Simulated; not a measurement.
System: Al₂O₃, space group R3m (No. 160).

Input file:
```
crystal:
  lattice:
    - [1.507850772, 0.8705580491, 5.7746466713]
    - [-1.507850772, 0.8705580491, 5.7746466713]
    - [0.0, -1.7411160982, 5.7746466713]
  atoms:
    - { symbol: Al, position: [0.8070632894, 0.8070632894, 0.8070632894] }
    - { symbol: Al, position: [0.3067150098, 0.3067150098, 0.3067150098] }
    - { symbol: O, position: [0.9717929121, 0.9717929121, 0.9717929121] }
    - { symbol: O, position: [0.4178836491, 0.4178836491, 0.4178836491] }
    - { symbol: O, position: [0.1935441197, 0.1935441197, 0.1935441197] }
kpoints:
  mp_grid: { grid: [8, 8, 8] }
hamiltonian:
  xc: pbesol
scf:
  occupations: { method: fixed }
phonons:
  method: dfpt
  dielectric: true
  qpoints: [[0, 0, 0]]
  rigid_motions: translations
```

Launched with:
```bash
dft run input.yaml --threads 4 --pin off --max-ram 6451MiB --backend cpu --events-out ev --progress --plain --runs-dir out
```

Computed with an electronic-structure code: perturbation theory at the zone centre of a relaxed insulator, optical modes (intensities summed over a level), dielectric tensors and Born charges, a negative frequency is imaginary, spin-unpolarised plane waves. Level: PBEsol.

- periodic directions: 3
- potentials: PAW
- wave cutoff: 420 eV
- k mesh: 8×8×8

Predict the infrared spectrum of the zone-centre phonons.

The strongest infrared line is at 406.0 cm⁻¹, followed by 284.6 (99 % of it), 838.0 (83 % of it) and 418.4 (51 % of it).

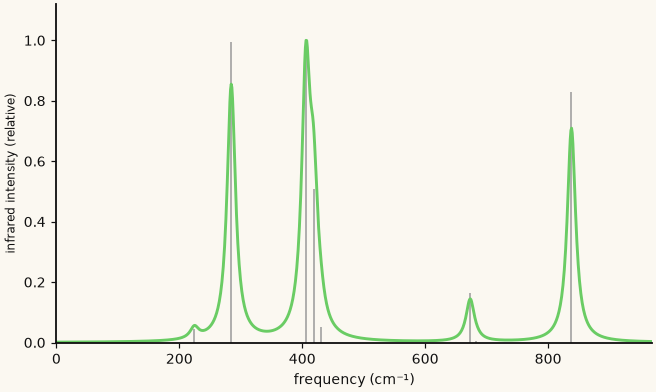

Lines are broadened by Lorentzians of 17 cm⁻¹ full width; the spectrum is scaled to its strongest line. These are zero-field (TO) frequencies; inactive modes don't show.

The PBEsol phonon run behind this needed 50 s (wall time) on 4 threads of Intel Xeon 6975P-C (Granite Rapids), with a peak memory of 0.9 GiB. The host was shared with other jobs. The program was a development build.
